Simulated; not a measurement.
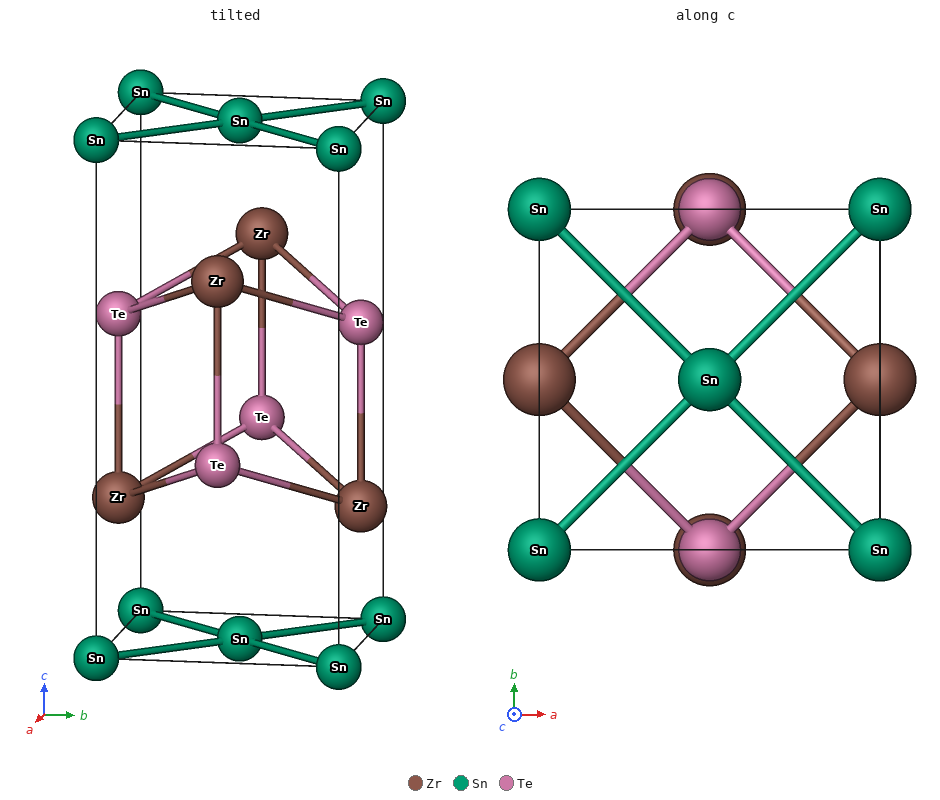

An orthographic ball-and-stick view of the structure, slightly off an axis and along the c axis. The lines enclose the conventional unit cell; boundary atoms appear with their images. Cell: a = 4.10 Å, b = 4.10 Å, c = 8.80 Å, α = 90.00°, β = 90.00°, γ = 90.00°.

Origin of the cell: a structure listed in the Materials Project. Earlier steps of the study may have refined or changed the cell and positions. A calculation with the program used it as input.

Question: Notes on the structure:

Answer: Composition: ZrSnTe. It belongs to space group P4/nmm (No. 129) and has a primitive tetragonal lattice. The prototype is PbFCl type. Atoms per cell: 6 (2 Zr, 2 Sn, 2 Te).

Computed with DFT r2SCAN, scalar-relativistic, plane waves, PAW. Settings: a cutoff energy of 500 eV, k-points on a 10×10×4 grid, Gaussian smearing of 0.1 eV, no spin polarisation.

Question: What does the calculation say: metal or gapped?

Answer: No gap: in this calculation bands cross the Fermi level.

Question: Give the Bader charge of each element.

Answer: Zr +1.53 e; Sn -0.53 e; Te -1.00 e.

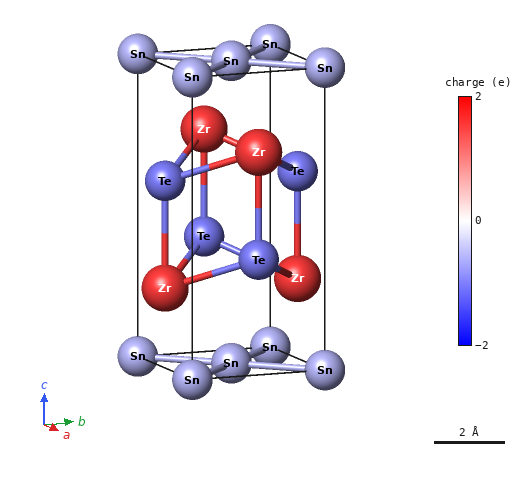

The atoms coloured by those charges. The run's cell of 6 atoms is drawn.

Question: Is this an equilibrium geometry for the method given?

Answer: No. The largest force is 0.07 eV/Å, on Zr. The pressure is -0.6 GPa, so the cell would contract.

The r2SCAN single point behind this (6 atoms in its input) took 2 min of wall time on one thread of Intel Xeon 6975P-C (Granite Rapids). Command: `dft run input.yaml --threads 1 --pin off --max-ram 2560MiB --backend cpu --events-out ev --progress --plain --runs-dir out`. The host was shared with other jobs. The program was a development build.
